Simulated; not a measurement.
System: AlN, space group P6_3mc (No. 186).

Starting cell:
```yaml
crystal:
  lattice:
    - [3.11100, 0.00000, 0.00000]
    - [-1.55550, 2.69421, 0.00000]
    - [0.00000, 0.00000, 4.97800]
  atoms:
    - { symbol: Al, position: [0.33333, 0.66667, 0.00000] }
    - { symbol: Al, position: [0.66667, 0.33333, 0.50000] }
    - { symbol: N, position: [0.33333, 0.66667, 0.38500] }
    - { symbol: N, position: [0.66667, 0.33333, 0.88500] }
```

How it was computed, with an electronic-structure code: one atom of a crystal moved over a plane, all else fixed, by plane-wave density functional theory with PAW datasets, free energies less that of the undisturbed cell. Level: r2SCAN, no spin polarisation.

wave cutoff 500 eV; k mesh 12×12×6; occupations Gaussian; smearing width 0.05 eV; k shift (0, 0, 0) (mesh steps); start as given; moved atom 3; direction 1 (1, 0, 0) (Cartesian unit vector); direction 2 (0, 1, 0) (Cartesian unit vector).

Predict the map of the energy change over displacement d2 and displacement d1. The grid: displacement d2 −0.6, −0.3, 0, 0.3, 0.6 Å; displacement d1 −0.6, −0.3, 0, 0.3, 0.6 Å.

At the origin the energy is lower than all eight neighbouring grid points, so a minimum lies at or close to the given structure. The energy change is least, 0.0 eV/cell, at displacement d2 of 0 Å and displacement d1 of 0 Å, and largest, 16.8 eV/cell, at displacement d2 of −0.6 Å and displacement d1 of −0.6 Å (and at equivalent points).

Energy change (eV/cell); rows displacement d1 (Å), columns displacement d2 (Å):
```json
{"": "-0.6", "-0.6": "16.8", "-0.3": "9.5", "0": "3.9", "0.3": "1.8", "0.6": "3.8"}
{"": "-0.3", "-0.6": "4.4", "-0.3": "2.3", "0": "0.8", "0.3": "1.2", "0.6": "5.8"}
{"": "0", "-0.6": "1.6", "-0.3": "0.6", "0": "0.0", "0.3": "1.1", "0.6": "6.8"}
{"": "0.3", "-0.6": "4.4", "-0.3": "2.3", "0": "0.8", "0.3": "1.2", "0.6": "5.8"}
{"": "0.6", "-0.6": "16.8", "-0.3": "9.5", "0": "3.9", "0.3": "1.8", "0.6": "3.8"}
```

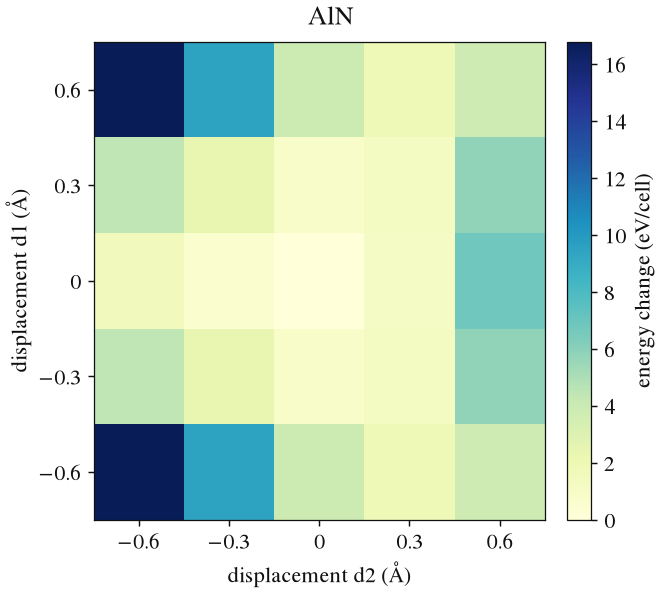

Limits of the calculation: atoms far too close at some points of the scan; reference crystal is not relaxed.

Run times: 15 of the runs behind this (r2SCAN single point; inputs of 4 atoms) took 7.8 to 55 s of wall time each (median 38 s), on one thread of Intel Xeon Platinum 8259CL (Skylake/Cascade Lake). Launch command: `dft run input.yaml --threads 1 --pin off --max-ram 2560MiB --backend cpu --events-out ev --progress --plain --runs-dir out`. The hosts were shared, and the program was a development build.
